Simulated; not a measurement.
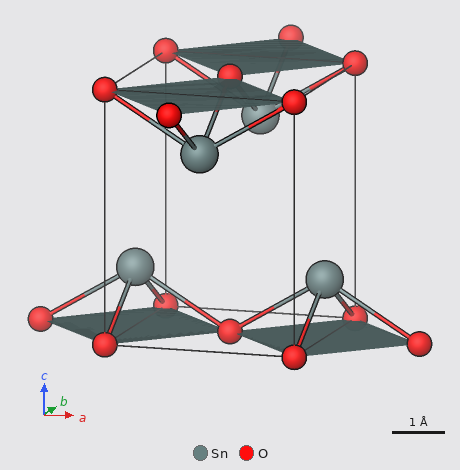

Reference structure: crystalline SnO (built on the SnO-type type). Style: polyhedral. Shown: the cell of the calculation, slightly off an axis.

These are results of DFT PBE, scalar-relativistic, plane waves, PAW, not measurements. (plane-wave cutoff 420 eV; k-point mesh 10 × 10 × 8; occupations gaussian; smearing width 0.05 eV; no spin polarisation)

Change: The volume is changed by −2.0 %. The cell's shape and the atoms are relaxed at that volume.

> What is the effect?

The energy changes by less than 1 meV per atom. Pressure: 0.0 GPa before, 0.5 GPa after. The gap on the k-mesh: 0.50 eV before, 0.37 eV after. The drawn cell changes as follows: a = b 3.868 → 3.860 Å (−0.2 %), c 5.068 → 4.986 Å (−1.6 %); the volume changes by −2.0 %. The largest moves relative to the cell, 0.019 Å, are those of Sn atoms. O stays in place. The space group stays P4/nmm (No. 129).

Drawn alike, the variant:

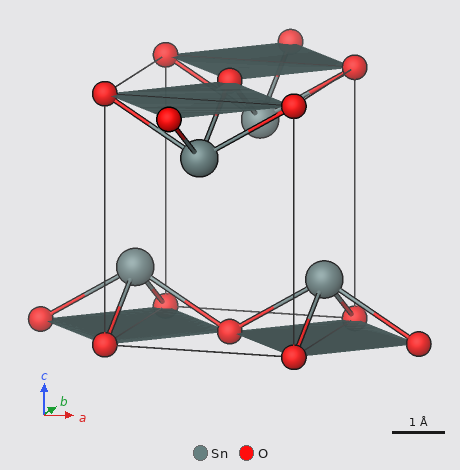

Limits of the set-up: without a dispersion correction the spacing of layers or molecules that only dispersion holds together is unreliable.

Wall time of the runs with 4 atoms in the input: PBE fixed-volume relaxation, 16 s; PBE cell relaxation, 27 s. They ran on 4 threads of Arm Neoverse V2. Launch command: `dft run input.yaml --threads 4 --pin off --max-ram 7168MiB --backend cpu --events-out ev --progress --plain --runs-dir out`. This isn't a like-for-like benchmark. The hosts were shared, and the program was a development build.
